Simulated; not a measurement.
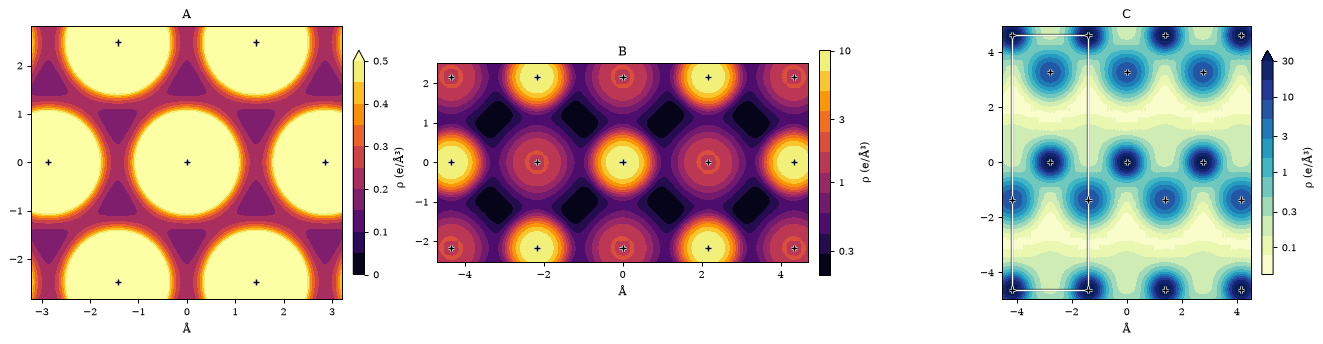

The valence pseudo-density of 3 systems, each on a plane through atoms (crosses mark nuclei in the plane).

These are results of DFT r2SCAN, scalar-relativistic, plane waves, PAW, not measurements.

System 1: TiC, the (010) plane of the conventional cell. Space group Fm-3m; a cell that goes back to a database of computed crystals (as listed there, or changed since), not necessarily the ambient phase; computed without spin polarisation.

```cif
data_structure
_symmetry_space_group_name_H-M 'P 1'
_symmetry_Int_Tables_number 1
_cell_length_a 4.3390
_cell_length_b 4.3390
_cell_length_c 4.3390
_cell_angle_alpha 90.000
_cell_angle_beta 90.000
_cell_angle_gamma 90.000
_cell_volume 81.69
loop_
_atom_site_label
_atom_site_type_symbol
_atom_site_fract_x
_atom_site_fract_y
_atom_site_fract_z
_atom_site_occupancy
Ti1 Ti 0.00000 0.00000 0.00000 1
Ti2 Ti 0.50000 0.50000 0.00000 1
Ti3 Ti 0.50000 0.00000 0.50000 1
Ti4 Ti 0.00000 0.50000 0.50000 1
C1 C 0.50000 0.00000 0.00000 1
C2 C 0.00000 0.50000 0.00000 1
C3 C 0.00000 0.00000 0.50000 1
C4 C 0.50000 0.50000 0.50000 1
```

System 2: Ag, the (111) plane of the conventional cell. Space group Fm-3m; a cell that goes back to a database of computed crystals (as listed there, or changed since), not necessarily the ambient phase; computed pressure about 5 GPa in this cell; computed without spin polarisation.

System 3: Ga2O3, the (001) plane of the conventional cell. Space group Cmcm; a cell that goes back to a database of computed crystals (as listed there, or changed since), not necessarily the ambient phase.

Question: Which map belongs to which system?

Answer: Panel A is system 2, Ag: the plane holds Ag. Ag–Ag (2.86 Å): ρ is about 0.22 e/Å³ halfway. Panel B is system 1, TiC: the plane holds Ti and C. Ti–C (2.17 Å): the density is about 0.51 e/Å³ at the midpoint. Panel C is system 3, Ga2O3: the plane holds Ga and O. Ga–O (1.94 Å): the density is about 0.69 e/Å³ at the midpoint.

Time and hardware: 3 timed runs behind this needed 44 to 47 s of wall time each, on 1 to 2 threads of Intel Xeon at 2.5 GHz (Skylake/Cascade Lake). Among them: r2SCAN single point, 44 s on 2 threads. Launch command of the longest: `dft run input.yaml --threads 1 --pin off --max-ram 2560MiB --backend cpu --events-out ev --progress --plain --runs-dir out`. The hosts were shared, so the times are rough. The program was a development build.
